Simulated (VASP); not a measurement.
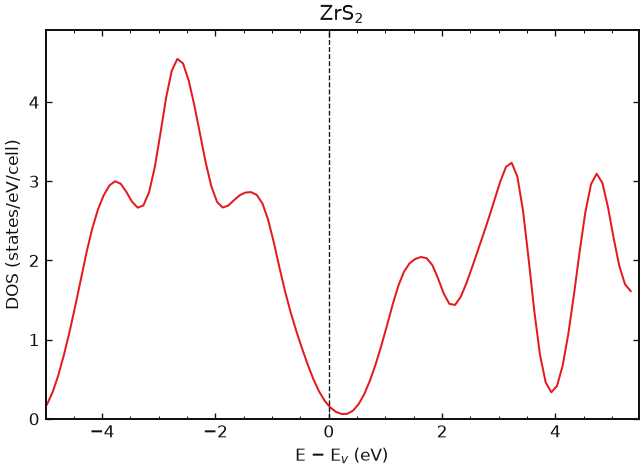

Density of states. Energies are counted from the top of the valence band. The DOS curve is built from the levels of the k mesh with Gaussians 0.55 eV wide, which also blur the band edges; ripples of that width can come from the mesh.

Calculation on CdI2-type ZrS₂, space group P-3m1, 3 atoms in the cell; a = 3.634 Å, c = 5.724 Å (hexagonal axes).

Computed with VASP 6.6.1: PBE with D3(BJ) dispersion, VASP PAW PBE potentials, release 64 (Zr_sv, S), no spin polarisation, no spin-orbit coupling, 9×9×5 k mesh, 520 eV cutoff, Gaussian smearing of 0.03 eV.

Is there a gap at the Fermi level, and how wide?

Answer. There is a gap; over the k points computed it is 0.66 eV (indirect; the smallest direct gap on the k mesh is 1.42 eV).

Where is the tallest peak of the filled states in the window?

Answer. Within the window shown, the tallest peak of the filled states lies 2.7 eV under the valence-band top, at about 4.5 states per eV and cell.

LDA, GGA and most meta-GGA functionals understate gaps. The cell was derived from a database entry in an earlier step, so it needn't be the measured one.

Timing: the PBE+D3(BJ) band structure behind this (3 atoms in its input) needed 56 s of wall time on one MPI rank of Intel Xeon 6975P-C (Granite Rapids). Launch command: `mpirun -np 1 vasp_std > vasp.out`. The host was shared, so the time is rough.
